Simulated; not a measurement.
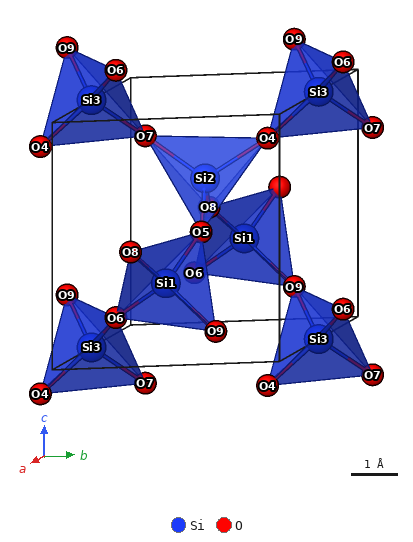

**Figure 1.** The structure (polyhedral view of the cell of the calculation, seen slightly off an axis; polyhedra are completed across the faces of the cell; atoms are numbered from 1 in the order of the input). An atom can appear more than once, as a periodic image.

## SiO₂: one change and its effect

System: SiO₂ (9 atoms in the cell).
Method of run 1: DFT r2SCAN, scalar-relativistic, plane waves, PAW, no spin polarisation.

The structure derives from a Materials Project entry. Text and figures count atoms from 1; the logs count them from 0 in places.

## Input file, run 1
```yaml
crystal:
  lattice:
    - [5.059677821, 0.0, 0.0]
    - [-2.5298389105, 4.381809528, 0.0]
    - [0.0, 0.0, 5.5410855913]
  atoms:
    - { symbol: Si, position: [0.0, 0.5, 0.3333333333] }
    - { symbol: Si, position: [0.5, 0.5, 0.6666666667] }
    - { symbol: Si, position: [0.5, 0.0, 0.0] }
    - { symbol: O, position: [0.5795592033, 0.802513071, 0.8333333333] }
    - { symbol: O, position: [0.7917494762, 0.5834989524, 0.5] }
    - { symbol: O, position: [0.7917494762, 0.2082505238, 0.1666666667] }
    - { symbol: O, position: [0.4165010476, 0.2082505238, 0.8333333333] }
    - { symbol: O, position: [0.2082505238, 0.4165010476, 0.5] }
    - { symbol: O, position: [0.2082505238, 0.7917494762, 0.1666666667] }
basis:
  ecutwfc: 500
kpoints:
  mp_grid: { grid: [6, 6, 4] }
hamiltonian:
  xc: r2scan
scf:
  occupations: { method: gaussian, width: 0.05 }
output:
  forces: true
  stress: true
  eigenvalues: true
```

Command:
```bash
dft run input.yaml --threads 2 --pin off --max-ram 5120MiB --backend cpu --events-out ev --progress --plain --runs-dir out
```

Hardware: 2 threads of Arm Neoverse V2, 24 GiB of memory available, shared host.

## Output, shortened to warnings, some set-up lines, iterations and results (run 1)
```
Basis set: ecut = 500 eV, 3147 PW (Γ), exchange–correlation on 160×160×180 points (64 copies of the dense FFT grid, shifted against one another)
Symmetry: 1 space group operations
k-points: 76 of 144 (time reversal used)
Initial density: superposition of atomic densities (neutral atoms: chi_scale 0, normalization atom), corrected by the library's trained network
[...]
SCF iter   1: F=—  HF=-5339.852278 eV  |F-HF|=—  |Δ(HF+E_count)|=         —  Δρ=6.42e-3  dr2=4.93e-2  dr2_τ=7.92e-1  ethr=1.77e-3  ⟨swp⟩=6.7  Hψ=13727  notcnv=0  defer=57
SCF iter   2: F=—  HF=-5340.107131 eV  |F-HF|=—  |Δ(HF+E_count)|=   2.55e-1  Δρ=4.40e-3  dr2=1.61e-2  dr2_τ=1.11e-3  ethr=1.03e-4  ⟨swp⟩=3.0  Hψ=5948  notcnv=0  defer=156
SCF iter   3: F=—  HF=-5340.104696 eV  |F-HF|=—  |Δ(HF+E_count)|=   2.43e-3  Δρ=4.83e-4  dr2=1.33e-4  dr2_τ=1.40e-4  ethr=3.36e-5  ⟨swp⟩=2.0  Hψ=4239  notcnv=0  defer=80
SCF iter   4: F=—  HF=-5340.104791 eV  |F-HF|=—  |Δ(HF+E_count)|=   9.52e-5  Δρ=1.96e-4  dr2=2.45e-5  dr2_τ=2.25e-6  ethr=2.78e-7  ⟨swp⟩=2.0  Hψ=4176  notcnv=0  defer=80
SCF iter   5: F=—  HF=-5340.104873 eV  |F-HF|=—  |Δ(HF+E_count)|=   8.18e-5  Δρ=8.74e-5  dr2=7.91e-6  dr2_τ=6.75e-7  ethr=5.10e-8  ⟨swp⟩=2.0  Hψ=4096  notcnv=0  defer=80
SCF iter   6: F=—  HF=-5340.104873 eV  |F-HF|=—  |Δ(HF+E_count)|=   7.74e-8  Δρ=4.79e-5  dr2=2.71e-6  dr2_τ=5.70e-8  ethr=1.65e-8  ⟨swp⟩=2.0  Hψ=3927  notcnv=0  defer=80
SCF iter   7: F=—  HF=-5340.104873 eV  |F-HF|=—  |Δ(HF+E_count)|=   1.70e-8  Δρ=1.21e-5  dr2=1.59e-7  dr2_τ=9.78e-9  ethr=5.64e-9  ⟨swp⟩=3.0  Hψ=4829  notcnv=0  defer=80
SCF iter   8: F=-5340.104873 eV  HF=-5340.104873 eV  |F-HF|=6.80e-10  |Δ(HF+E_count)|=   1.72e-8  Δρ=1.91e-6  dr2=4.19e-9  dr2_τ=1.85e-10  ethr=2.08e-10  ⟨swp⟩=10.0  Hψ=11029 …
SCF 1 converged in 8 iterations: F = -5340.104873 eV  dr2 = 4.19e-9
SCF converged after 8 iterations
Free energy (F): -5340.104873 eV
Harris-Foulkes:  -5340.104873 eV  (|F-HF|=6.80e-10)
Internal energy: -5340.104873 eV  (E = F + TS)
E sigma→0 (E₀):  -5340.104873 eV
Fermi energy:    4.559382 eV
--- Per-component energies (eV) ---
  E_band       = -278.728130
  E_kinetic    = 1216.301120
  E_local      = -3185.295839  (includes V_loc(G=0)·N_el)
  E_nonlocal   = 354.176556
  E_hartree    = 1159.797514
  E_xc         = -599.991868
  E_vxc        = -794.301391  (∫ρ·V_xc dr)
  E_paw        = -2526.206488  (= ΣΔE_a)
  E_vpaw       = -239.297081  (= ΣTr[D̂ρ^β])
  E_aug_tail   = 0.006309  (compensation charges beyond the density's cutoff)
  E_vtau       = 50.084476  (kinetic-family band-sum trace: ∫τ·v_τ [+ j·A + Jᵃ·Aᵃ] dr)
  E_ewald      = -1758.471233
  E_core_change = -0.420944  (= ΣΔE_core)
  E_smearing   = -0.000000  (= −TS)
  E_closure    = 0.000000  (closes the sum)
  Σ components = -5340.104873   (vs F -5340.104873, Δ=0.00e0)
--- Forces (eV/Å), atoms counted from 1 ---
  atom   1  Si     0.03236395     0.00577157    -0.11486501
  atom   2  Si    -0.28348061     0.72604778     0.55449347
  atom   3  Si    -0.94455903     0.91460809     0.97675931
  atom   4  O      1.63891176    -2.32613426    -1.87150856
  atom   5  O     -0.14506882     0.07696391     0.17220443
  atom   6  O      0.01028851     0.12616185     0.14096764
  atom   7  O     -0.27937612     0.49403995    -0.05045688
  atom   8  O      0.06203974     0.02632390     0.06730949
  atom   9  O     -0.09113105    -0.04378344     0.12510613
  max |Σ_I F_I| component: 1.17e-5 eV/Å
--- Stress (GPa, compression-positive) ---
        1.501419      -0.958925      -0.879539
       -0.958924      -0.711493       0.168632
       -0.879537       0.168632       0.533658
  P = ⅓ Tr σ = 0.4412 GPa (4.412 kbar)
```

Run 2 used a changed input.

## The two runs side by side

| quantity | run 1 | run 2 |
| --- | --- | --- |
| outcome | converged | converged |
| free energy per atom (eV) | −593.3450 | −593.3166 |
| gap on the mesh (eV) | 6.28 | 6.23 |
| pressure (GPa) | 0.44 | 0.70 |
| largest force (eV/Å) | 3.406 | 6.471 |
| SCF iterations | 8 | 7 |
| irreducible k-points | 76 | 76 |
| plane waves at Γ | 3147 | 3147 |
| wall time (shared host) | 27 s | 26 s |

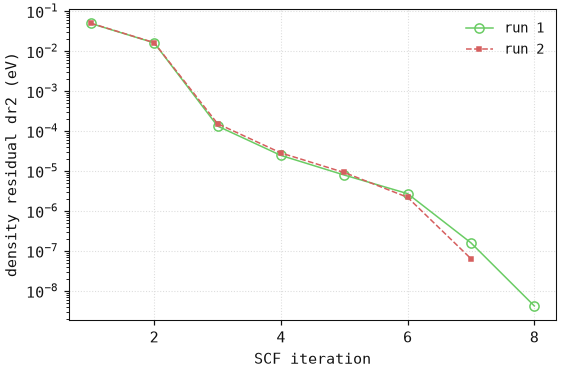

**Figure 2.** Convergence of the two runs: density residual dr2 against the SCF iteration. Run 1 takes 8 iterations in all, and run 2 takes 7.

What was changed in the input?

The change (lines with − go, lines with + come):
```diff
-    - { symbol: O, position: [0.5795592033, 0.802513071, 0.8333333333] }
+    - { symbol: O, position: [0.591372544, 0.7702384239, 0.8333333333] }
```

With the same functional and potentials, run 2 lies 28.4 meV per atom higher. The gap on the mesh goes from 6.28 to 6.23 eV. The pressure goes from 0.44 to 0.70 GPa. The largest force goes from 3.406 to 6.471 eV/Å. The SCF takes 7 iterations against 8.

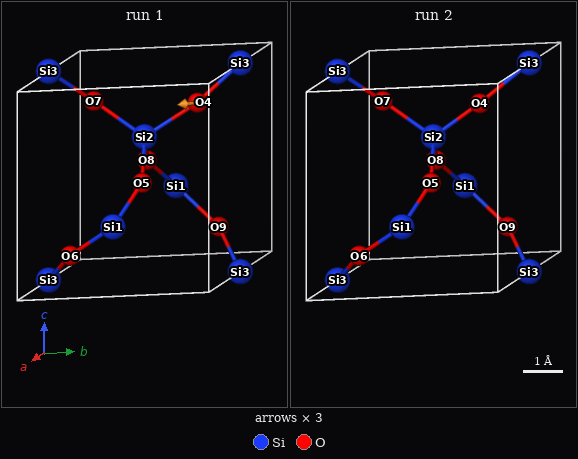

**Figure 3.** The two input geometries at one scale (ball-and-stick view of the cell of the calculation, seen slightly off an axis). The orange arrows on the first give the shifts of the atoms relative to the cell, magnified 3 times. The atom that moves furthest is O4 (0.20 Å). Si stays in place. The cell stays as it was. Among the contacts that change: Si3–O4 1.554 → 1.719 Å, Si2–O4 1.656 → 1.518 Å.

## Output, shortened to warnings, some set-up lines, iterations and results (run 2)
```
Basis set: ecut = 500 eV, 3147 PW (Γ), exchange–correlation on 160×160×180 points (64 copies of the dense FFT grid, shifted against one another)
Symmetry: 1 space group operations
k-points: 76 of 144 (time reversal used)
Initial density: superposition of atomic densities (neutral atoms: chi_scale 0, normalization atom), corrected by the library's trained network
[...]
SCF iter   1: F=—  HF=-5339.598813 eV  |F-HF|=—  |Δ(HF+E_count)|=         —  Δρ=6.45e-3  dr2=4.99e-2  dr2_τ=7.96e-1  ethr=1.77e-3  ⟨swp⟩=6.7  Hψ=13847  notcnv=0  defer=58
SCF iter   2: F=—  HF=-5339.851961 eV  |F-HF|=—  |Δ(HF+E_count)|=   2.53e-1  Δρ=4.41e-3  dr2=1.63e-2  dr2_τ=1.12e-3  ethr=1.04e-4  ⟨swp⟩=3.0  Hψ=5925  notcnv=0  defer=171
SCF iter   3: F=—  HF=-5339.849472 eV  |F-HF|=—  |Δ(HF+E_count)|=   2.49e-3  Δρ=4.99e-4  dr2=1.53e-4  dr2_τ=1.44e-4  ethr=3.39e-5  ⟨swp⟩=2.0  Hψ=4209  notcnv=0  defer=95
SCF iter   4: F=—  HF=-5339.849563 eV  |F-HF|=—  |Δ(HF+E_count)|=   9.12e-5  Δρ=2.08e-4  dr2=2.83e-5  dr2_τ=3.07e-6  ethr=3.19e-7  ⟨swp⟩=2.0  Hψ=4161  notcnv=0  defer=95
SCF iter   5: F=—  HF=-5339.849647 eV  |F-HF|=—  |Δ(HF+E_count)|=   8.32e-5  Δρ=1.01e-4  dr2=9.16e-6  dr2_τ=1.17e-6  ethr=5.90e-8  ⟨swp⟩=2.0  Hψ=4100  notcnv=0  defer=95
SCF iter   6: F=—  HF=-5339.849646 eV  |F-HF|=—  |Δ(HF+E_count)|=   7.51e-7  Δρ=4.31e-5  dr2=2.19e-6  dr2_τ=5.76e-8  ethr=1.91e-8  ⟨swp⟩=2.1  Hψ=3587  notcnv=0  defer=95
SCF iter   7: F=-5339.849646 eV  HF=-5339.849646 eV  |F-HF|=8.36e-10  |Δ(HF+E_count)|=   2.18e-8  Δρ=7.30e-6  dr2=6.37e-8  dr2_τ=5.96e-9  ethr=2.08e-10  ⟨swp⟩=9.2  Hψ=12680  …
SCF 1 converged in 7 iterations: F = -5339.849646 eV  dr2 = 6.37e-8
SCF converged after 7 iterations
Free energy (F): -5339.849646 eV
Harris-Foulkes:  -5339.849646 eV  (|F-HF|=8.36e-10)
Internal energy: -5339.849646 eV  (E = F + TS)
E sigma→0 (E₀):  -5339.849646 eV
Fermi energy:    4.546385 eV
--- Per-component energies (eV) ---
  E_band       = -278.167394
  E_kinetic    = 1216.081111
  E_local      = -3180.467473  (includes V_loc(G=0)·N_el)
  E_nonlocal   = 354.313058
  E_hartree    = 1157.637021
  E_xc         = -599.952834
  E_vxc        = -794.256657  (∫ρ·V_xc dr)
  E_paw        = -2526.146147  (= ΣΔE_a)
  E_vpaw       = -239.213919  (= ΣTr[D̂ρ^β])
  E_aug_tail   = 0.006372  (compensation charges beyond the density's cutoff)
  E_vtau       = 50.088552  (kinetic-family band-sum trace: ∫τ·v_τ [+ j·A + Jᵃ·Aᵃ] dr)
  E_ewald      = -1760.899810
  E_core_change = -0.420944  (= ΣΔE_core)
  E_smearing   = -0.000000  (= −TS)
  E_closure    = 0.000000  (closes the sum)
  Σ components = -5339.849646   (vs F -5339.849646, Δ=0.00e0)
--- Forces (eV/Å), atoms counted from 1 ---
  atom   1  Si    -0.08583338    -0.01033808     0.22070249
  atom   2  Si     0.65131731    -2.38011888    -1.93920823
  atom   3  Si     1.08991750    -1.02757904    -0.97410326
  atom   4  O     -2.52858712     4.75804164     3.58305224
  atom   5  O      0.30885417    -0.16397031    -0.39140796
  atom   6  O     -0.01176204    -0.24126505    -0.25397229
  atom   7  O      0.49796322    -0.98541259     0.09865375
  atom   8  O     -0.11243302    -0.02358692    -0.10634213
  atom   9  O      0.19053123     0.07427227    -0.23732448
  max |Σ_I F_I| component: 5.01e-5 eV/Å
--- Stress (GPa, compression-positive) ---
       -2.379214       1.179936       0.691340
        1.179935       3.298343       1.664936
        0.691338       1.664937       1.192864
  P = ⅓ Tr σ = 0.7040 GPa (7.040 kbar)
```
